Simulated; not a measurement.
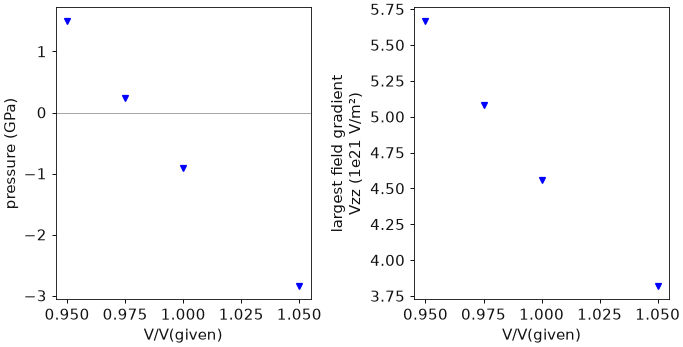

The figure shows the pressure and largest field gradient Vzz against V/V(given) for Lu, space group P6_3/mmc (No. 194).

Cell as given: a = 3.510 Å, b = 3.510 Å, c = 5.567 Å, α = 90.00°, β = 90.00°, γ = 120.00°; 2 atoms.

Calculation: periodic Kohn-Sham DFT of a crystal at fixed atoms, scaled to the stated factor times the given cell; pressure positive in compression. Level: PBE.

- method: frozen-core PAW
- relativity: scalar
- k mesh: 13×13×8
- occupations: Fermi–Dirac
- smearing width: 0.03 eV
- wave cutoff: 420 eV
- PAW set: soft_2

V(given) is 29.69 Å³/atom.

The point at V/V(given) 1.025 is left out of the plot. What does the calculation give there?

```tsv
V/V(given)	pressure (GPa)	largest field gradient Vzz (1e21 V/m²)
1.025	-1.926	4.142
```

Note: field gradient without spin-orbit coupling on heavy atoms; no gap: field gradients move with the k mesh; no spin-orbit coupling on heavy atoms; the atomic fractions, and in a volume scan the shape, are frozen while scaling, which makes layered, chain and framework solids too stiff.

Time and hardware: 5 timed runs behind this (inputs of 2 atoms) took 14 to 33 s of wall time each (median 21 s), on one thread (processor not recorded). Launch command: `dft run input.yaml --threads 1 --pin off --max-ram 2048MiB --backend cpu --events-out ev --progress --plain --runs-dir out`. The program was a development build.
